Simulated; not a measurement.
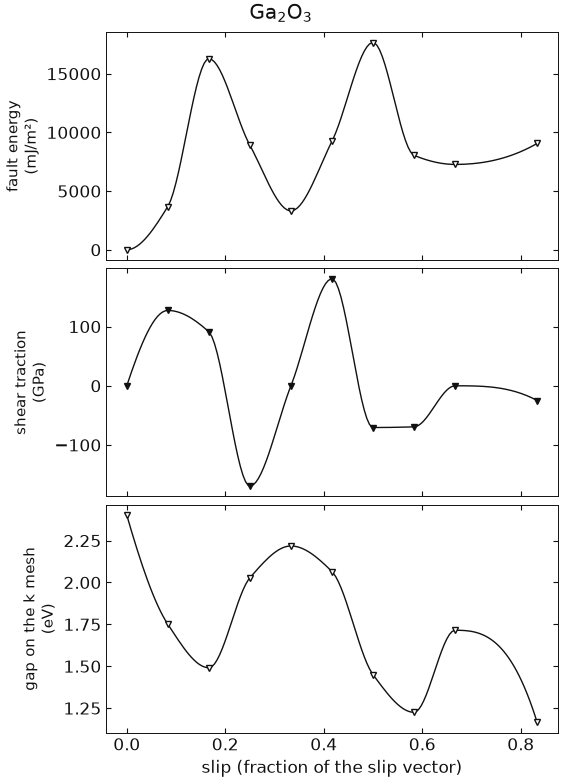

Computed with an electronic-structure code: rigid slide of a crystal across a plane by tilting cell vector c, one fault a cell, unrelaxed, by plane-wave density functional theory with PAW datasets, free energies less that of the undisturbed cell; scalar-relativistic. Level: PBE, no spin polarisation.

```json
{"setting": "wave cutoff", "value": "420 eV"}
{"setting": "k mesh", "value": "6×6×3"}
{"setting": "occupations", "value": "Gaussian"}
{"setting": "smearing width", "value": "0.05 eV"}
{"setting": "k shift", "value": "(0, 0, 0) (mesh steps)"}
{"setting": "start", "value": "relaxed"}
{"setting": "height of the cut", "value": "0 (fraction of cell vector c)"}
{"setting": "slip vector", "value": "(1, 1) (multiples of cell vectors a and b)"}
```

The given structure:
```
CELL_PARAMETERS angstrom
-2.52872 -4.37988 0.00000
2.52872 -4.37988 0.00000
0.00000 2.91992 9.08207
ATOMIC_POSITIONS crystal
Ga 0.17793 0.17793 0.45440
Ga 0.67793 0.67793 0.95440
Ga 0.07207 0.07207 0.13680
Ga 0.57207 0.57207 0.63680
Ga 0.32207 0.32207 0.88680
Ga 0.82207 0.82207 0.38680
Ga 0.42793 0.42793 0.20440
Ga 0.92793 0.92793 0.70440
O 0.32183 0.92817 0.79560
O 0.82183 0.42817 0.29560
O 0.62500 0.32183 0.79560
O 0.12500 0.82183 0.29560
O 0.92817 0.62500 0.79560
O 0.42817 0.12500 0.29560
O 0.17817 0.57183 0.54560
O 0.67817 0.07183 0.04560
O 0.87500 0.17817 0.54560
O 0.37500 0.67817 0.04560
O 0.57183 0.87500 0.54560
O 0.07183 0.37500 0.04560
```

Figure. Fault energy, shear traction and gap on the k mesh against slip for Ga₂O₃, space group R-3c (No. 167).

The highest fault energy among the points, the barrier to rigid slip along this vector, is 17700 mJ/m² at slip 0.5; a local minimum of 3310 mJ/m² at slip 0.333 marks a metastable stacking fault. The shear traction goes from 0 GPa at slip 0.0000 to −25 GPa at 0.8333, not monotonically, with a low of −169 GPa at 0.2500 and a high of 181 GPa at 0.4167. The gap on the k mesh stays open and runs from 2.402 eV at slip 0.0000 to 1.165 eV at 0.8333. The spacing at cut is 0.828 Å.

Limits of the calculation: atoms far too close at some points of the scan; odd k mesh can miss points on the zone edge.

Cost: 10 of the runs behind this (PBE single point; inputs of 20 atoms) took 14 to 62 s of wall time each (median 48 s), on 2 threads of Intel Xeon Platinum 8375C (Ice Lake). Launch command: `dft run input.yaml --threads 2 --pin off --max-ram 5120MiB --backend cpu --events-out ev --progress --plain --runs-dir out`. The hosts were shared with other jobs. The program was a development build.
